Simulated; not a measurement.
Convergence test: the plane-wave cutoff (density cutoff scaled with it) is varied and all else is held.
The run: Sr (P6_3/mmc, 2 atoms in the cell), by DFT, PBE, PAW with the program's default frozen-core files, scalar-relativistic; 10×10×5 k-mesh, Fermi–Dirac smearing of 0.08 eV.
ΔE is the free energy less its value at the largest setting, 800 eV.
Dashed lines or grey bands mark the tolerance: 1 meV/atom.
Values: 250 eV, 350 eV, 500 eV, 600 eV and 800 eV.

### How do the results converge (to 1 meV/atom)?

The free energy is within 1 meV/atom of the largest setting's value from 350 eV on. It is off by 39 meV/atom at 250 eV (always above it). The smaller bases give higher energies, which fall towards the limit as the basis grows.

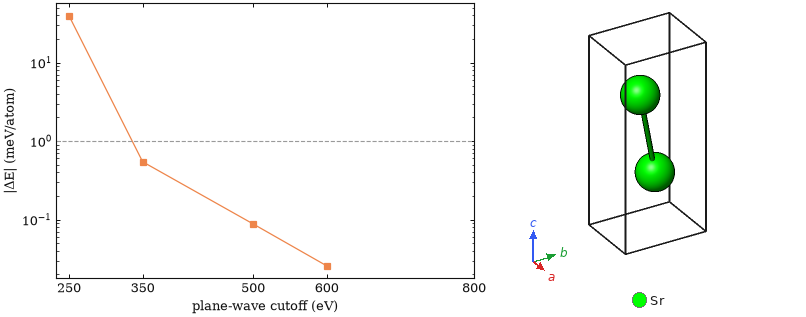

Beside the plot: the structure in its conventional cell.

Timing: 5 timed runs behind this (inputs of 2 atoms) took 2 to 7 s of wall time each (median 4.7 s), on one thread of Arm Neoverse V2. The hosts were shared, so the times are rough. The program was a development build.
